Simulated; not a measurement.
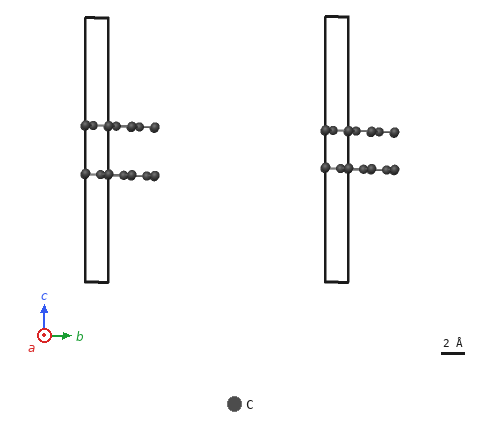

Two geometries of crystalline C (set up in P-3m1), drawn at one scale. One is the start of a relaxation, the other its converged end. The picture is a ball-and-stick view of the cell of the calculation, repeated 1 × 3 × 1 with one cell outlined, seen from a free direction.

These are results of DFT PBE, scalar-relativistic, plane waves, PAW, not measurements. Set-up: plane-wave cutoff 420 eV; k-point mesh 18 × 18 × 2; occupations gaussian; smearing width 0.1 eV; no spin polarisation; cell and atoms relaxed; force threshold 0.005 eV/Å; at most 80 steps.

Question: Which geometry has the lower energy?

Answer: The left one is the relaxed one. The largest moves relative to the cell, 0.51 Å, are those of C atoms. The volume changes by +0.4 %, with a = b 2.456 → 2.467 Å (+0.4 %), c 24.134 → 24.032 Å (−0.4 %). Among the contacts that change: C–C 1.418 → 1.424 Å. The space group stays P-3m1 (No. 164). After 7 accepted moves (8 points after the start) the energy has fallen by 7.1 meV per atom. The largest force component goes from 0.053 to 0.0025 eV/Å. Pressure: 1.08 GPa at the start and 0.00 GPa at the end. The SCF was repeated once at an unchanged geometry on a basis and grid sized afresh for the cell, which shifted the energy by 0.1 meV per atom at most. Cost: 57 s on 1 thread of Intel(R) Xeon(R) 6975P-C (Granite Rapids), on a shared host, peak memory 0.46 GiB.

Limits of the set-up: without a dispersion correction the spacing of layers or molecules that only dispersion holds together is unreliable.
